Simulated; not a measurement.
Run report: SnO$_{2}$, geometry relaxation (part 2 of 2)

SnO$_{2}$ (P4₂/mnm, 6 atoms in the cell); DFT PBEsol, scalar-relativistic, plane waves, PAW, no spin polarisation; cutoff 420 eV, 6×6×8 k-mesh, Gaussian smearing of 0.02 eV. The structure derives from an entry of the Crystallography Open Database.

Geometry of the input (Å; fractional positions):
```
4.7380  0.0000  0.0000
0.0000  4.7380  0.0000
0.0000  0.0000  3.1865
Sn 0.0000  0.0000  0.0000
Sn 0.5000  0.5000  0.5000
O  0.3071  0.3071  0.0000
O  0.1929  0.8071  0.5000
O  0.6929  0.6929  0.0000
O  0.8071  0.1929  0.5000
```

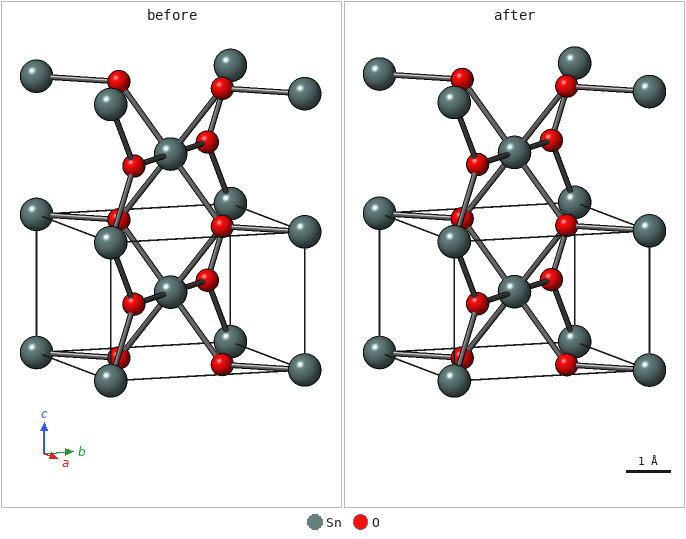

Fig. 1: Before (left) and after (right) the relaxation, at one scale (ball-and-stick view of the cell of the calculation, repeated 1 × 1 × 2, seen slightly off an axis). The energy falls by 24.1 meV per cell of the calculation in 5 geometry steps. The largest force component goes from 0.15 to under 0.0001 eV/Å. The pressure goes from 4.70 to 0.01 GPa. The largest moves relative to the cell, 0.006 Å, are those of O3, O4, O5 and O6. Sn stays in place. The drawn cell changes as follows: a = b 4.738 → 4.769 Å (+0.7 %), c 3.187 → 3.212 Å (+0.8 %); the volume changes by +2.1 %. Among the contacts that change: Sn1–O4 2.052 → 2.070 Å, Sn1–O3 2.058 → 2.066 Å. The space group stays P4_2/mnm (No. 136). The energy change given includes the shifts at the re-selections in mid-walk, which come without any move. A last SCF at the same geometry on a re-selected plane-wave basis shifts the energy by −0.3 meV per cell of the calculation. (Atoms are counted from 1 in the order of the input.)

```
basis re-selected at this cell: Δ(F+E_penalty+E_count) = -3.112e-4 eV, ΔP = +0.003 GPa vs the last step (what re-selecting the basis moved, of the pressure what is left beyond the Pulay correction that the steps carried, after the strain that the cell walked since its last selection, with what the two solves' SCF thresholds leave and, on support functions, any second-order correction that the steps lacked; it is no measure of the basis error at this ecutwfc). This SCF's stress stands 1.11e-2 GPa from its target on what of the cell is left free (relax.cell.stress_tol is 5.00e-2 GPa) and its largest allowed force component is 2.13e-5 eV/Å (relax.f_tol is 5.00e-3 eV/Å): within both
SCF converged after 5 iterations
Free energy (F): -14143.067751 eV
Harris-Foulkes:  -14143.067751 eV  (|F-HF|=3.64e-12)
Internal energy: -14143.067751 eV  (E = F + TS)
E sigma→0 (E₀):  -14143.067751 eV
Fermi energy:    9.547448 eV
--- Per-component energies (eV) ---
  E_band       = -136.381378
  E_kinetic    = 1079.352352
  E_local      = -2894.865516  (includes V_loc(G=0)·N_el)
  E_nonlocal   = 139.011930
  E_hartree    = 1494.976191
  E_xc         = -1043.555766
  E_vxc        = -561.542393  (∫ρ·V_xc dr)
  E_paw        = -8763.193131  (= ΣΔE_a)
  E_vpaw       = -888.300052  (= ΣTr[D̂ρ^β])
  E_aug_tail   = 0.009918  (compensation charges beyond the density's cutoff)
  E_ewald      = -4155.514560
  E_core_change = 0.710831  (= ΣΔE_core)
  E_smearing   = -0.000000  (= −TS)
  E_closure    = 0.000000  (closes the sum)
  Σ components = -14143.067751   (vs F -14143.067751, Δ=0.00e0)
--- Forces (eV/Å), atoms counted from 1 ---
  atom   1  Sn    -0.00000000    -0.00000000     0.00000000
  atom   2  Sn    -0.00000000    -0.00000000     0.00000000
  atom   3  O      0.00002127     0.00002127     0.00000000
  atom   4  O     -0.00002127     0.00002127     0.00000000
  atom   5  O     -0.00002127    -0.00002127    -0.00000000
  atom   6  O      0.00002127    -0.00002127    -0.00000000
  max |Σ_I F_I| component: 3.47e-18 eV/Å
--- Stress (GPa, compression-positive) ---
        0.011069      -0.000000      -0.000000
       -0.000000       0.011069      -0.000000
       -0.000000      -0.000000       0.005429
  P = ⅓ Tr σ = 0.0092 GPa (0.092 kbar)
--- Band table (eV; the first three rows and the last of 50) ---
  k-point 0: bands = ["-11.9407", "-11.2005", "-10.9506", "-10.9298", "-10.9298", "-10.8521", "-10.8058", "-10.7224", "-10.6949", "-10.6949", "-9.7081", "-7.8790", "-7.8790", "-6.1522", "0.9312", "5.0281", "5.0281", "5.1387", "5.9999", "7.0586", "7.1261", "7.8233", "7.8233", "8.3148", "8.3148", "9.0878", "10.0071", "14.9474", "15.1400", "15.1400", "19.2304", "19.2884"]
  k-point 1: bands = ["-11.8695", "-11.1172", "-11.0686", "-11.0686", "-10.9235", "-10.8645", "-10.7999", "-10.7229", "-10.7144", "-10.7144", "-9.6235", "-7.6474", "-7.6474", "-6.2659", "0.9209", "5.0079", "5.1697", "5.1697", "6.0328", "6.1027", "6.9979", "7.2549", "7.2549", "8.3445", "8.3445", "8.9589", "11.0023", "15.2565", "15.7872", "15.7872", "18.2457", "20.2415"]
  k-point 2: bands = ["-11.6827", "-11.3552", "-11.3552", "-10.9913", "-10.8527", "-10.8513", "-10.7843", "-10.7520", "-10.7520", "-10.7255", "-9.3311", "-7.1332", "-7.1332", "-6.6248", "0.9509", "4.4229", "4.8338", "5.5059", "5.5059", "6.2494", "6.2494", "6.4017", "6.5315", "8.2443", "8.2443", "8.5940", "12.6095", "15.7061", "17.2070", "17.2070", "17.6352", "20.5036"]
  k-point 49: bands = ["-11.6947", "-11.6947", "-11.2438", "-11.2438", "-10.8031", "-10.8031", "-10.7396", "-10.7396", "-10.6986", "-10.6986", "-7.8349", "-7.8349", "-6.5313", "-6.5313", "1.0916", "1.0916", "4.0878", "4.0878", "6.5093", "6.5093", "6.6478", "6.6478", "8.1311", "8.1311", "8.2684", "8.2684", "13.6463", "13.6463", "17.7120", "17.7120", "19.7843", "19.7843"]
--- Relaxed structure (6 steps of the walk, 6 accepted, 2 SCFs on fresh bases) ---
  F+E_penalty+E_count = -14143.06775145 eV   max|allowed force component| = 2.127e-5 eV/Å   (the final SCF, on the basis selected at the relaxed cell)
  cell:  # Å, volume = 73.0528 Å³
    - [4.768990020281697, 1.1403171076159927e-33, -6.044958113448922e-34]
    - [2.610364463217333e-34, 4.768990020281697, -7.69370578632477e-34]
    - [-4.0655254180767885e-34, -5.174333788122389e-34, 3.2120647273211405]
  atoms:
    - { symbol: Sn, position: [1.9069265732473185e-20, 1.7162339159226107e-20, -4.6658935952709963e-35] }
    - { symbol: Sn, position: [0.5, 0.5, 0.49999999999999994] }
    - { symbol: O, position: [0.30627638338986984, 0.30627638338986984, -1.7797083118406314e-35] }
    - { symbol: O, position: [0.19372361661013016, 0.8062763833898698, 0.49999999999999994] }
    - { symbol: O, position: [0.6937236166101303, 0.6937236166101303, 2.1640888593029826e-34] }
    - { symbol: O, position: [0.8062763833898698, 0.19372361661013016, 0.49999999999999994] }
```

Trajectory as extended XYZ (Å, eV, eV/Å), 8 frames, from step=1 to step=8
```
6
Lattice="4.7380 0.0000 0.0000 0.0000 4.7380 0.0000 0.0000 0.0000 3.1865" Properties=species:S:1:pos:R:3:forces:R:3 step=1 energy=-14143.04335 pressure_GPa=4.70
Sn    0.0000    0.0000    0.0000    0.0000   0.0000   0.0000
Sn    2.3690    2.3690    1.5933    0.0000   0.0000   0.0000
O     1.4550    1.4550    0.0000   -0.1487  -0.1487   0.0000
O     0.9140    3.8240    1.5933    0.1487  -0.1487   0.0000
O     3.2830    3.2830    0.0000    0.1487   0.1487   0.0000
O     3.8240    0.9140    1.5933   -0.1487   0.1487   0.0000
6
Lattice="4.7741 0.0000 0.0000 0.0000 4.7741 0.0000 0.0000 0.0000 3.2035" Properties=species:S:1:pos:R:3:forces:R:3 step=2 energy=-14143.05836 pressure_GPa=0.09
Sn    0.0000    0.0000    0.0000    0.0000   0.0000   0.0000
Sn    2.3870    2.3870    1.6018    0.0000   0.0000   0.0000
O     1.4622    1.4622    0.0000   -0.0105  -0.0105   0.0000
O     0.9248    3.8492    1.6018    0.0105  -0.0105   0.0000
O     3.3118    3.3118    0.0000    0.0105   0.0105   0.0000
O     3.8492    0.9248    1.6018   -0.0105   0.0105   0.0000
6
Lattice="4.7680 0.0000 0.0000 0.0000 4.7680 0.0000 0.0000 0.0000 3.2126" Properties=species:S:1:pos:R:3:forces:R:3 step=3 energy=-14143.05862 pressure_GPa=-0.08
Sn    0.0000    0.0000    0.0000    0.0000   0.0000   0.0000
Sn    2.3840    2.3840    1.6063    0.0000   0.0000   0.0000
O     1.4616    1.4616    0.0000   -0.0285  -0.0285   0.0000
O     0.9224    3.8457    1.6063    0.0285  -0.0285   0.0000
O     3.3064    3.3064    0.0000    0.0285   0.0285   0.0000
O     3.8457    0.9224    1.6063   -0.0285   0.0285   0.0000
6
Lattice="4.7682 0.0000 0.0000 0.0000 4.7682 0.0000 0.0000 0.0000 3.2113" Properties=species:S:1:pos:R:3:forces:R:3 step=4 energy=-14143.05890 pressure_GPa=-0.03
Sn    0.0000    0.0000    0.0000    0.0000   0.0000   0.0000
Sn    2.3841    2.3841    1.6056    0.0000   0.0000   0.0000
O     1.4608    1.4608    0.0000   -0.0106  -0.0106   0.0000
O     0.9233    3.8449    1.6056    0.0106  -0.0106   0.0000
O     3.3074    3.3074    0.0000    0.0106   0.0106   0.0000
O     3.8449    0.9233    1.6056   -0.0106   0.0106   0.0000
6
Lattice="4.7671 0.0000 0.0000 0.0000 4.7671 0.0000 0.0000 0.0000 3.2117" Properties=species:S:1:pos:R:3:forces:R:3 step=5 energy=-14143.05905 pressure_GPa=-0.00
Sn    0.0000    0.0000    0.0000    0.0000   0.0000   0.0000
Sn    2.3836    2.3836    1.6058    0.0000   0.0000   0.0000
O     1.4600    1.4600    0.0000    0.0000   0.0000   0.0000
O     0.9236    3.8435    1.6058    0.0000   0.0000   0.0000
O     3.3071    3.3071    0.0000    0.0000   0.0000   0.0000
O     3.8435    0.9236    1.6058    0.0000   0.0000   0.0000
6
Lattice="4.7671 0.0000 0.0000 0.0000 4.7671 0.0000 0.0000 0.0000 3.2117" Properties=species:S:1:pos:R:3:forces:R:3 step=6 energy=-14143.06776 pressure_GPa=0.18
Sn    0.0000    0.0000    0.0000    0.0000   0.0000   0.0000
Sn    2.3836    2.3836    1.6058    0.0000   0.0000   0.0000
O     1.4600    1.4600    0.0000    0.0001   0.0001   0.0000
O     0.9236    3.8435    1.6058   -0.0001   0.0001   0.0000
O     3.3071    3.3071    0.0000   -0.0001  -0.0001   0.0000
O     3.8435    0.9236    1.6058    0.0001  -0.0001   0.0000
6
Lattice="4.7690 0.0000 0.0000 0.0000 4.7690 0.0000 0.0000 0.0000 3.2121" Properties=species:S:1:pos:R:3:forces:R:3 step=7 energy=-14143.06744 pressure_GPa=0.01
Sn    0.0000    0.0000    0.0000    0.0000   0.0000   0.0000
Sn    2.3845    2.3845    1.6060    0.0000   0.0000   0.0000
O     1.4606    1.4606    0.0000    0.0000   0.0000   0.0000
O     0.9239    3.8451    1.6060    0.0000   0.0000   0.0000
O     3.3084    3.3084    0.0000    0.0000   0.0000   0.0000
O     3.8451    0.9239    1.6060    0.0000   0.0000   0.0000
6
Lattice="4.7690 0.0000 0.0000 0.0000 4.7690 0.0000 0.0000 0.0000 3.2121" Properties=species:S:1:pos:R:3:forces:R:3 step=8 energy=-14143.06775 pressure_GPa=0.01
Sn    0.0000    0.0000    0.0000    0.0000   0.0000   0.0000
Sn    2.3845    2.3845    1.6060    0.0000   0.0000   0.0000
O     1.4606    1.4606    0.0000    0.0000   0.0000   0.0000
O     0.9239    3.8451    1.6060    0.0000   0.0000   0.0000
O     3.3084    3.3084    0.0000    0.0000   0.0000   0.0000
O     3.8451    0.9239    1.6060    0.0000   0.0000   0.0000
```

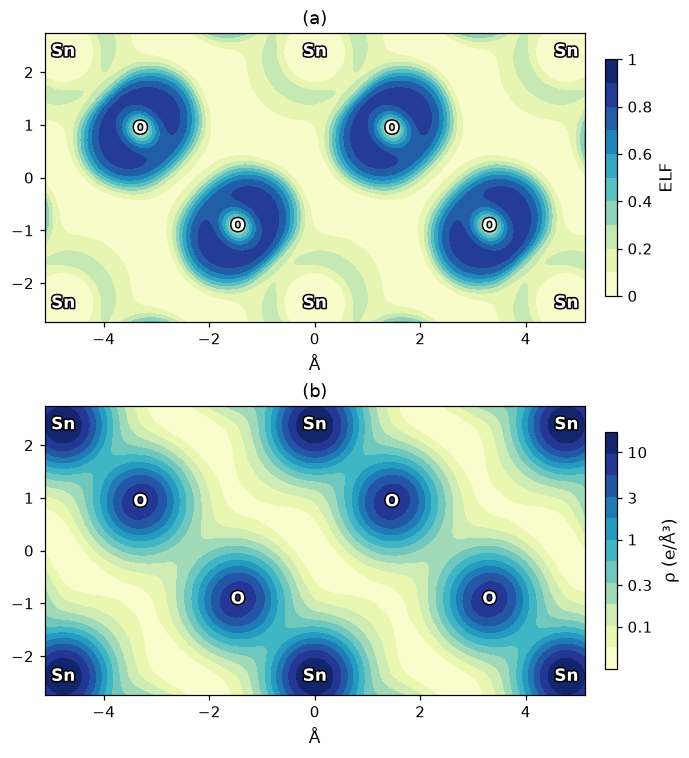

Fig. 2: (a) electron localisation function; (b) valence pseudo-density on the (001) plane of the conventional cell. The plane passes through Sn and O nuclei. Sn–O (2.07 Å): ρ at the midpoint is about 0.66 e/Å³; the ELF is about 0.25 at the midpoint. Away from the nuclei the density in this plane falls to 0.03 e/Å³ at its lowest. In a PAW calculation such maps are meaningful between the atoms, not at the nuclei.

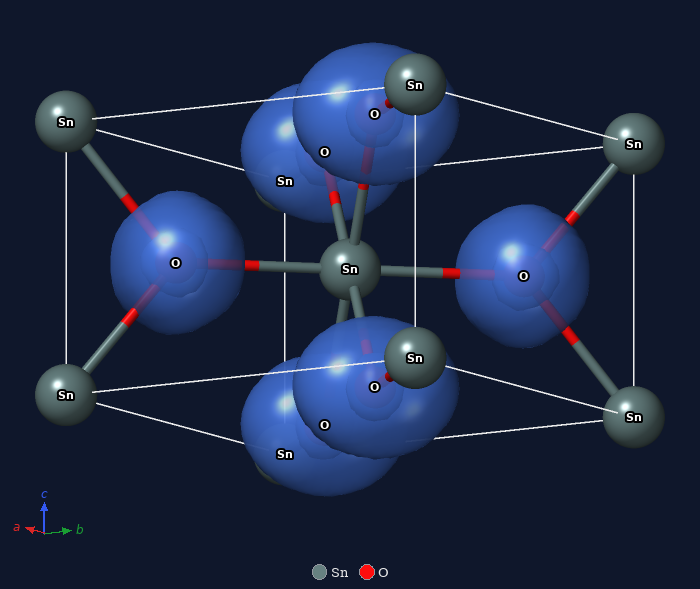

Fig. 3: Isosurface of the ELF at 0.7 (blue), seen at an oblique angle. Core shells and regions of very low density are left out. Sticks mark near contacts. The outline is the cell set on symmetry axes. Profiles from the grid: Sn–O (2.07 Å): the ELF is about 0.25 at the midpoint.

Summary

| quantity | value |
| --- | --- |
| outcome | converged |
| space group (tolerance 0.01 Å) | P4₂/mnm (136) |
| electrons treated | 52 |
| free energy | −14143.0678 eV |
| Fermi energy | 9.547 eV |
| gap on the k-point mesh | 0.92 eV |
| pressure | 0.01 GPa |
| final volume | 73.05 Å³ |
| largest force (length of the vector) at the end | under 0.001 eV/Å |
| final cell | a = 4.769 Å, b = 4.769 Å, c = 3.212 Å, α = 90.00°, β = 90.00°, γ = 90.00° |
| wall time | 2 min (CPU time 1.9 min) |
| peak memory | 0.44 GiB |
